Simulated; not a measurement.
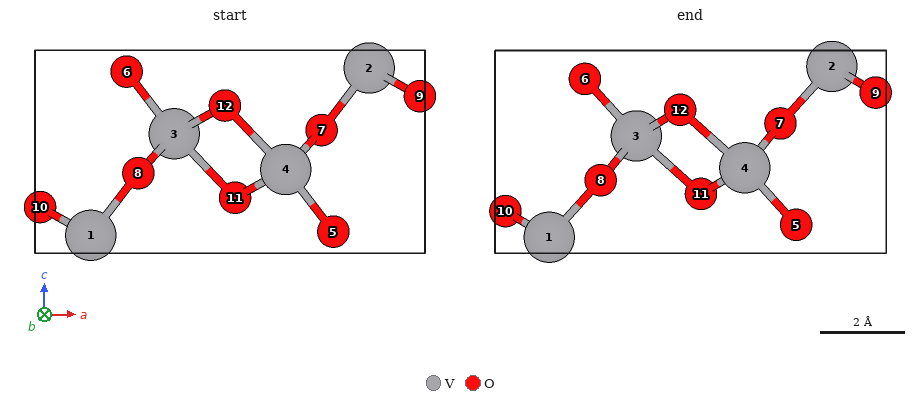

The structure of crystalline VO$_{2}$ (set up in Pnma) (coarse preliminary run) before (left) and after (right) a relaxation, at one scale.

The picture is a ball-and-stick view of the cell of the calculation, seen along the b axis.

Method: DFT PBE, scalar-relativistic, plane waves, PAW.

Input file:
```yaml
crystal:
  lattice:
    - [9.39, 0.0, 0.0]
    - [0.0, 2.93, 0.0]
    - [0.0, 0.0, 4.89]
  atoms:
    - { symbol: V, position: [0.143, 0.25, 0.088], spin: 0.93 }
    - { symbol: V, position: [0.857, 0.75, 0.912], spin: 0.93 }
    - { symbol: V, position: [0.357, 0.75, 0.588], spin: 0.93 }
    - { symbol: V, position: [0.643, 0.25, 0.412], spin: 0.93 }
    - { symbol: O, position: [0.765, 0.25, 0.106] }
    - { symbol: O, position: [0.235, 0.75, 0.894] }
    - { symbol: O, position: [0.735, 0.75, 0.606] }
    - { symbol: O, position: [0.265, 0.25, 0.394] }
    - { symbol: O, position: [0.987, 0.25, 0.773] }
    - { symbol: O, position: [0.013, 0.75, 0.227] }
    - { symbol: O, position: [0.513, 0.75, 0.273] }
    - { symbol: O, position: [0.487, 0.25, 0.727] }
basis:
  ecutwfc: 420
kpoints:
  mp_grid: { grid: [2, 6, 4] }
hamiltonian:
  xc: pbe
scf:
  occupations: { method: gaussian, width: 0.1 }
output:
  forces: true
  stress: true
  eigenvalues: true
  populations: true
magnetization:
  spin_polarized: true
relax:
  adjacent_minimum: "off"
  f_tol: 0.05
  max_steps: 80
  cell: { stress_tol: 0.5 }
```

Run as
```bash
dft run input.yaml --threads 4 --pin off --max-ram 9216MiB --backend cpu --events-out ev --progress --plain --runs-dir out
```

Describe what moved and what it gained.

Answer. The largest moves relative to the cell, 0.17 Å, are those of O5, O6, O7 and O8. O7 goes roughly along +c. Largest moves by element: O 0.17 Å, V 0.06 Å. Cell: a 9.390 → 9.417 Å (+0.3 %), b 2.930 → 2.849 Å (−2.8 %), c 4.890 → 4.879 Å (−0.2 %). Volume −2.7 %. Among the contacts that change: V1–O10 2.024 → 1.881 Å, V1–V1 2.930 → 2.849 Å, V1–O8 1.885 → 1.848 Å, V1–O9 2.126 → 2.091 Å. Among the angles between lasting bonds that change: V1–O10–V1 92.7° → 98.4°, O12–V3–O12 92.7° → 98.4°, O8–V3–O8 97.6° → 92.2°. The space group stays Pnma (No. 62). After 6 accepted moves (7 points after the start) the energy has fallen by 98.8 meV per atom. The largest force component goes from 2.5 to 0.0084 eV/Å. The pressure goes from −13.62 to −0.15 GPa. At 1 point the geometry stayed and the basis and grid were re-selected for the new cell (energy shift of 1.0 meV per atom at most each time).
